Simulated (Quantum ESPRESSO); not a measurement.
**Electronic-structure run, with input and output: SiC (part 1 of 2)**

The run: band-structure run of SiC (8 atoms in the cell). Method and program: Kohn-Sham DFT of a periodic cell, optB86b-vdW, PseudoDojo 0.4.1 SR PBE standard, no spin polarisation (Quantum ESPRESSO 7.5).

The structure derives from a Materials Project entry.

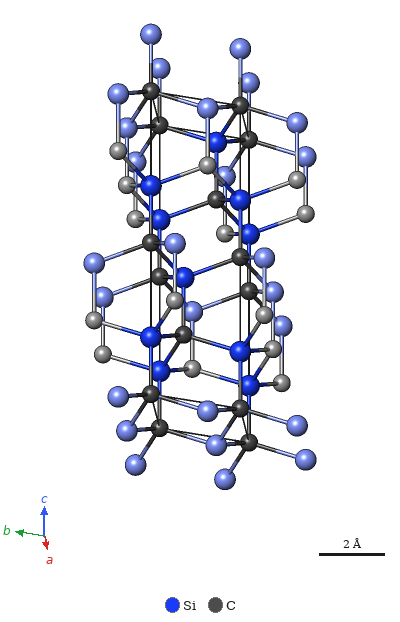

**Figure 1.** The structure as given in the input (ball-and-stick view of the cell of the calculation, seen at an oblique angle; neighbours outside the cell are drawn fainter). An atom can appear more than once, as a periodic image. Near neighbours in the periodic cell (some may lie outside the picture): Si has 4 C at 1.88 to 1.89 Å; C has 4 Si at 1.88 to 1.89 Å.

## Results in brief

- outcome: converged
- space group (tolerance 0.01 Å): P6₃mc (186)
- electrons treated: 32
- free energy: −1120.0748 eV
- Fermi energy: 10.724 eV
- gap on the k-point mesh: 2.26 eV
- gap on the band path: 2.26 eV
- pressure: 3.66 GPa
- largest force (length of the vector): 0.010 eV/Å
- hardware: 1 thread of INTEL XEON PLATINUM @ 2.30GHz (Emerald Rapids), 24 GiB of memory available, shared host
- wall time: 5.4 min
- peak memory: 0.27 GiB

## Notes

Further notes kept with the run: potentials made for another functional. Points of doubt noted for this run: potentials made for another functional.

## Input
```
&CONTROL
  calculation = 'scf'
  prefix = 'pwscf'
  outdir = './tmp'
  pseudo_dir = './pseudo'
  tprnfor = .true.
  tstress = .true.
  disk_io = 'low'
/
&SYSTEM
  ibrav = 0
  nat = 8
  ntyp = 2
  ecutwfc = 82
  nbnd = 24
  input_dft = 'vdw-df-ob86'
  occupations = 'smearing'
  smearing = 'fd'
  degauss = 0.00367493
/
&ELECTRONS
  conv_thr = 1.6d-09
  electron_maxstep = 120
  mixing_beta = 0.5
/
ATOMIC_SPECIES
Si    28.0850 Si.upf
C     12.0110 C.upf
CELL_PARAMETERS angstrom
   3.0756941497    0.0000000000    0.0000000000
  -1.5378470748    2.6636292679    0.0000000000
   0.0000000000    0.0000000000   10.0706464800
ATOMIC_POSITIONS angstrom
Si     0.0000000000    0.0000000000    1.8922178766
Si     0.0000000000    0.0000000000    6.9275411166
Si    -0.0000000001    1.7757528454    4.4093517947
Si     1.5378470750    0.8878764225    9.4446750347
C      0.0000000000    0.0000000000    0.0046330009
C      0.0000000000    0.0000000000    5.0399562409
C     -0.0000000001    1.7757528454    2.5156735737
C      1.5378470750    0.8878764225    7.5509968137
K_POINTS automatic
10 10 3 0 0 0
```

## File bands.in
```
&CONTROL
  calculation = 'bands'
  prefix = 'pwscf'
  outdir = './tmp'
  pseudo_dir = './pseudo'
  disk_io = 'low'
  verbosity = 'high'
/
&SYSTEM
  ibrav = 0
  nat = 8
  ntyp = 2
  ecutwfc = 82
  nbnd = 24
  input_dft = 'vdw-df-ob86'
  occupations = 'smearing'
  smearing = 'fd'
  degauss = 0.00367493
/
&ELECTRONS
  conv_thr = 1d-08
  electron_maxstep = 120
  mixing_beta = 0.5
  diago_full_acc = .true.
/
ATOMIC_SPECIES
Si    28.0850 Si.upf
C     12.0110 C.upf
CELL_PARAMETERS angstrom
   3.0756941497    0.0000000000    0.0000000000
  -1.5378470748    2.6636292679    0.0000000000
   0.0000000000    0.0000000000   10.0706464800
ATOMIC_POSITIONS angstrom
Si     0.0000000000    0.0000000000    1.8922178766
Si     0.0000000000    0.0000000000    6.9275411166
Si    -0.0000000001    1.7757528454    4.4093517947
Si     1.5378470750    0.8878764225    9.4446750347
C      0.0000000000    0.0000000000    0.0046330009
C      0.0000000000    0.0000000000    5.0399562409
C     -0.0000000001    1.7757528454    2.5156735737
C      1.5378470750    0.8878764225    7.5509968137
K_POINTS crystal
60
 0.0000000000  0.0000000000  0.0000000000 1
 0.0555555556  0.0000000000  0.0000000000 1
 0.1111111111  0.0000000000  0.0000000000 1
 0.1666666667  0.0000000000  0.0000000000 1
 0.2222222222  0.0000000000  0.0000000000 1
 0.2777777778  0.0000000000  0.0000000000 1
 0.3333333333  0.0000000000  0.0000000000 1
 0.3888888889  0.0000000000  0.0000000000 1
 0.4444444444  0.0000000000  0.0000000000 1
 0.5000000000  0.0000000000  0.0000000000 1
 0.4666666667  0.0666666667  0.0000000000 1
 0.4333333333  0.1333333333  0.0000000000 1
 0.4000000000  0.2000000000  0.0000000000 1
 0.3666666667  0.2666666667  0.0000000000 1
 0.3333333333  0.3333333333  0.0000000000 1
 0.3000000000  0.3000000000  0.0000000000 1
 0.2666666667  0.2666666667  0.0000000000 1
 0.2333333333  0.2333333333  0.0000000000 1
 0.2000000000  0.2000000000  0.0000000000 1
 0.1666666667  0.1666666667  0.0000000000 1
 0.1333333333  0.1333333333  0.0000000000 1
 0.1000000000  0.1000000000  0.0000000000 1
 0.0666666667  0.0666666667  0.0000000000 1
 0.0333333333  0.0333333333  0.0000000000 1
 0.0000000000  0.0000000000  0.0000000000 1
 0.0000000000  0.0000000000  0.2500000000 1
 0.0000000000  0.0000000000  0.5000000000 1
 0.0555555556  0.0000000000  0.5000000000 1
 0.1111111111  0.0000000000  0.5000000000 1
 0.1666666667  0.0000000000  0.5000000000 1
 0.2222222222  0.0000000000  0.5000000000 1
 0.2777777778  0.0000000000  0.5000000000 1
 0.3333333333  0.0000000000  0.5000000000 1
 0.3888888889  0.0000000000  0.5000000000 1
 0.4444444444  0.0000000000  0.5000000000 1
 0.5000000000  0.0000000000  0.5000000000 1
 0.4666666667  0.0666666667  0.5000000000 1
 0.4333333333  0.1333333333  0.5000000000 1
 0.4000000000  0.2000000000  0.5000000000 1
 0.3666666667  0.2666666667  0.5000000000 1
 0.3333333333  0.3333333333  0.5000000000 1
 0.3076923077  0.3076923077  0.5000000000 1
 0.2820512821  0.2820512821  0.5000000000 1
 0.2564102564  0.2564102564  0.5000000000 1
 0.2307692308  0.2307692308  0.5000000000 1
 0.2051282051  0.2051282051  0.5000000000 1
 0.1794871795  0.1794871795  0.5000000000 1
 0.1538461538  0.1538461538  0.5000000000 1
 0.1282051282  0.1282051282  0.5000000000 1
 0.1025641026  0.1025641026  0.5000000000 1
 0.0769230769  0.0769230769  0.5000000000 1
 0.0512820513  0.0512820513  0.5000000000 1
 0.0256410256  0.0256410256  0.5000000000 1
 0.0000000000  0.0000000000  0.5000000000 1
 0.5000000000  0.0000000000  0.5000000000 1
 0.5000000000  0.0000000000  0.2500000000 1
 0.5000000000  0.0000000000  0.0000000000 1
 0.3333333333  0.3333333333  0.0000000000 1
 0.3333333333  0.3333333333  0.2500000000 1
 0.3333333333  0.3333333333  0.5000000000 1
```

Launch command:
```bash
OMP_NUM_THREADS=1 pw.x -in pw.in > pw.out
OMP_NUM_THREADS=1 pw.x -in bands.in > bands.out
```

## The program's output
```
This program is part of the open-source Quantum ESPRESSO suite
     for quantum simulation of materials; please cite
         "P. Giannozzi et al., J. Phys.:Condens. Matter 21 395502 (2009);
         "P. Giannozzi et al., J. Phys.:Condens. Matter 29 465901 (2017);
         "P. Giannozzi et al., J. Chem. Phys. 152 154105 (2020);
          URL
     in publications or presentations arising from this work. More details at

     IMPORTANT: XC functional enforced from input :
     Exchange-correlation= VDW-DF-OB86
                           (   1   4  24   0   1   0   0)
     Any further DFT definition will be discarded
     Please, verify this is what you really want

     Message from routine setup:
     using ibrav=0 with symmetry is DISCOURAGED, use correct ibrav instead

     G-vector sticks info
     --------------------
     sticks:   dense  smooth     PW     G-vecs:    dense   smooth      PW
     Sum         757     757    211                55837    55837    8561

     Using Slab Decomposition

     bravais-lattice index     =            0
     lattice parameter (alat)  =       5.8122  a.u.
     unit-cell volume          =     556.7637 (a.u.)^3
     number of atoms/cell      =            8
     number of atomic types    =            2
     number of electrons       =        32.00
     number of Kohn-Sham states=           24
     kinetic-energy cutoff     =      82.0000  Ry
     charge density cutoff     =     328.0000  Ry
     scf convergence threshold =      1.6E-09
     mixing beta               =       0.5000
     number of iterations used =            8  plain     mixing
     Exchange-correlation= VDW-DF-OB86
                           (   1   4  24   0   1   0   0)

     celldm(1)=   5.812220  celldm(2)=   0.000000  celldm(3)=   0.000000
     celldm(4)=   0.000000  celldm(5)=   0.000000  celldm(6)=   0.000000

     crystal axes: (cart. coord. in units of alat)
               a(1) = (   1.000000   0.000000   0.000000 )
               a(2) = (  -0.500000   0.866025   0.000000 )
               a(3) = (   0.000000   0.000000   3.274268 )

     reciprocal axes: (cart. coord. in units 2 pi/alat)
               b(1) = (  1.000000  0.577350 -0.000000 )
               b(2) = (  0.000000  1.154701  0.000000 )
               b(3) = (  0.000000 -0.000000  0.305412 )

     PseudoPot. # 1 for Si read from file:
     Si.upf
     Pseudo is Norm-conserving + core correction, Zval =  4.0
     Generated using ONCVPSP code by D. R. Hamann
     Using radial grid of 1510 points,  6 beta functions with:
                l(1) =   0
                l(2) =   0
                l(3) =   1
                l(4) =   1
                l(5) =   2
                l(6) =   2

     PseudoPot. # 2 for C  read from file:
     C.upf
     Pseudo is Norm-conserving + core correction, Zval =  4.0
     Generated using ONCVPSP code by D. R. Hamann
     Using radial grid of 1248 points,  4 beta functions with:
                l(1) =   0
                l(2) =   0
                l(3) =   1
                l(4) =   1

     atomic species   valence    mass     pseudopotential
     Si                4.00    28.08500     Si( 1.00)
     C                 4.00    12.01100     C ( 1.00)

     12 Sym. Ops. (no inversion) found ( 6 have fractional translation)

   Cartesian axes

     site n.     atom                  positions (alat units)
         1        Si     tau(   1) = (   0.0000000   0.0000000   0.6152165  )
         2        Si     tau(   2) = (   0.0000000   0.0000000   2.2523505  )
         3        Si     tau(   3) = (  -0.0000000   0.5773503   1.4336119  )
         4        Si     tau(   4) = (   0.5000000   0.2886751   3.0707458  )
         5        C      tau(   5) = (   0.0000000   0.0000000   0.0015063  )
         6        C      tau(   6) = (   0.0000000   0.0000000   1.6386403  )
         7        C      tau(   7) = (  -0.0000000   0.5773503   0.8179206  )
         8        C      tau(   8) = (   0.5000000   0.2886751   2.4550545  )

     number of k points=    28  Fermi-Dirac smearing, width (Ry)=  0.0037
                       cart. coord. in units 2pi/alat
        k(    1) = (   0.0000000   0.0000000   0.0000000), wk =   0.0066667
        k(    2) = (   0.0000000   0.0000000   0.1018039), wk =   0.0133333
        k(    3) = (   0.0000000   0.1154701   0.0000000), wk =   0.0400000
        k(    4) = (   0.0000000   0.1154701   0.1018039), wk =   0.0800000
        k(    5) = (   0.0000000   0.2309401   0.0000000), wk =   0.0400000
        k(    6) = (   0.0000000   0.2309401   0.1018039), wk =   0.0800000
        k(    7) = (   0.0000000   0.3464102   0.0000000), wk =   0.0400000
        k(    8) = (   0.0000000   0.3464102   0.1018039), wk =   0.0800000
        k(    9) = (   0.0000000   0.4618802   0.0000000), wk =   0.0400000
        k(   10) = (   0.0000000   0.4618802   0.1018039), wk =   0.0800000
        k(   11) = (   0.0000000  -0.5773503   0.0000000), wk =   0.0200000
        k(   12) = (   0.0000000  -0.5773503   0.1018039), wk =   0.0400000
        k(   13) = (   0.1000000   0.1732051   0.0000000), wk =   0.0400000
        k(   14) = (   0.1000000   0.1732051   0.1018039), wk =   0.0800000
        k(   15) = (   0.1000000   0.2886751   0.0000000), wk =   0.0800000
        k(   16) = (   0.1000000   0.2886751   0.1018039), wk =   0.1600000
        k(   17) = (   0.1000000   0.4041452   0.0000000), wk =   0.0800000
        k(   18) = (   0.1000000   0.4041452   0.1018039), wk =   0.1600000
        k(   19) = (   0.1000000   0.5196152   0.0000000), wk =   0.0800000
        k(   20) = (   0.1000000   0.5196152   0.1018039), wk =   0.1600000
        k(   21) = (   0.2000000   0.3464102   0.0000000), wk =   0.0400000
        k(   22) = (   0.2000000   0.3464102   0.1018039), wk =   0.0800000
        k(   23) = (   0.2000000   0.4618802   0.0000000), wk =   0.0800000
        k(   24) = (   0.2000000   0.4618802   0.1018039), wk =   0.1600000
        k(   25) = (   0.2000000   0.5773503   0.0000000), wk =   0.0400000
        k(   26) = (   0.2000000   0.5773503   0.1018039), wk =   0.0800000
        k(   27) = (   0.3000000   0.5196152   0.0000000), wk =   0.0400000
        k(   28) = (   0.3000000   0.5196152   0.1018039), wk =   0.0800000

     Dense  grid:    55837 G-vectors     FFT dimensions: (  36,  36, 120)

     Initial potential from superposition of free atoms

     starting charge      31.9974, renormalised to      32.0000

     %%%%%%%%%%%%%%%%%%%%%%%%%%%%%%%%%%%%%%%%%%%%%%%%%%%%%%%%%%%%%%%%%%%%%%%%
     %                                                                      %
     % You are using vdW-DF, which was implemented by the Thonhauser group. %
     % Please cite the following two papers that made this development      %
     % possible and the two reviews that describe the various versions:     %
     %                                                                      %
     %   T. Thonhauser et al., PRL 115, 136402 (2015).                      %
     %   T. Thonhauser et al., PRB 76, 125112 (2007).                       %
     %   K. Berland et al., Rep. Prog. Phys. 78, 066501 (2015).             %
     %   D.C. Langreth et al., J. Phys.: Condens. Matter 21, 084203 (2009). %
     %                                                                      %
     % If you are calculating stress with vdW-DF, please also cite:         %
     %                                                                      %
     %   R. Sabatini et al., J. Phys.: Condens. Matter 24, 424209 (2012).   %
     %                                                                      %
     %%%%%%%%%%%%%%%%%%%%%%%%%%%%%%%%%%%%%%%%%%%%%%%%%%%%%%%%%%%%%%%%%%%%%%%%

     %%%%%%%%%%%%%%%%%%%%%%%%%%%%%%%%%%%%%%%%%%%%%%%%%%%%%%%%%%%%%%%%%%%%%%%%
     %                                                                      %
     %  vdW-DF NEWS:                                                        %
     %                                                                      %
     %  * vdW-DF3 is now available. DOI: 10.1021/acs.jctc.0c00471           %
     %    use with input_dft = 'vdW-DF3-opt1' or 'vdW-DF3-opt2'             %
     %                                                                      %
     %  * Unscreened and range-separated hybrid vdW-DF-cx functionals       %
     %    DOI: 10.1063/1.4986522 and 10.1088/1361-648X/ac2ad2               %
     %    use with input_dft = 'vdW-DF-cx0'    and 'vdW-DF-ahcx'            %
     %  * Unscreened and range-separated hybrid vdW-DF2-b86r functionals    %
     %    DOI: 10.1063/1.4986522 and DOI: 10.1103/PhysRevX.12.041003        %
     %    use with input_dft = 'vdW-DF2-br0' and 'vdW-DF2-ahbr'             %
     %                                                                      %
     %%%%%%%%%%%%%%%%%%%%%%%%%%%%%%%%%%%%%%%%%%%%%%%%%%%%%%%%%%%%%%%%%%%%%%%%

     Starting wfcs are   32 randomized atomic wfcs

     Self-consistent Calculation

     iteration #  1     ecut=    82.00 Ry     beta= 0.50
     Davidson diagonalization with overlap
     ethr =  1.00E-02,  avg # of iterations =  4.2
```
